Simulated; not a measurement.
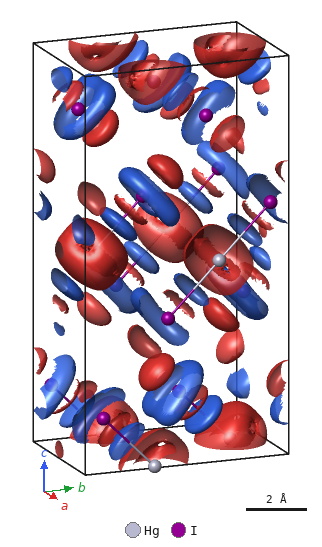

The picture shows: HgI₂. Deformation density (self-consistent density less superposed neutral spherical atoms): blue surfaces at +0.02 and red ones at −0.02 e/Å³, in the conventional cell seen slightly off an axis (the regions close to the nuclei are left out). Cores are masked to 0.9 Å (Hg) and 0.9 Å (I).

Space group Cmc2_1.

Computed with an electronic-structure code, DFT LDA, scalar-relativistic, plane waves, PAW.

Core electrons are frozen (PAW), so the fields are smoothed inside the atomic spheres.

```
CELL_PARAMETERS angstrom
4.73360 0.00000 0.00000
0.00000 -7.40830 0.00000
0.00000 0.00000 -13.94300
ATOMIC_POSITIONS crystal
Hg 0.00000 0.34140 0.00390
Hg 0.50000 0.84140 0.00390
Hg 0.00000 0.65860 0.50390
Hg 0.50000 0.15860 0.50390
I 0.00000 0.08940 0.13680
I 0.50000 0.58940 0.13680
I 0.00000 0.91060 0.63680
I 0.50000 0.41060 0.63680
I 0.00000 0.59310 0.87110
I 0.50000 0.09310 0.87110
I 0.00000 0.40690 0.37110
I 0.50000 0.90690 0.37110
```

Question: Describe the bonding charge.

Answer: Hg–I (2.63 Å): Δρ is +0.07 e/Å³ at the midpoint.
- Over the whole cell, outside the masked cores, the largest gain, 0.07 e/Å³, lies 1.3 Å from an iodine nucleus and 1.3 Å from a mercury one, and the largest loss lies at the edge of the masked core of Hg.
- The rearranged charge, half the integral of |Δρ|, is about 0.17 e an atom.
- Bader charges: Hg +0.33 and I −0.16 e.

Question: Metal or insulator at this level?

Answer: It is gapped, with a Kohn–Sham gap of 1.9 eV on the k-point mesh.

Run time: 83 s on 2 threads of Arm Neoverse N1 (shared host), peak memory 0.72 GiB.
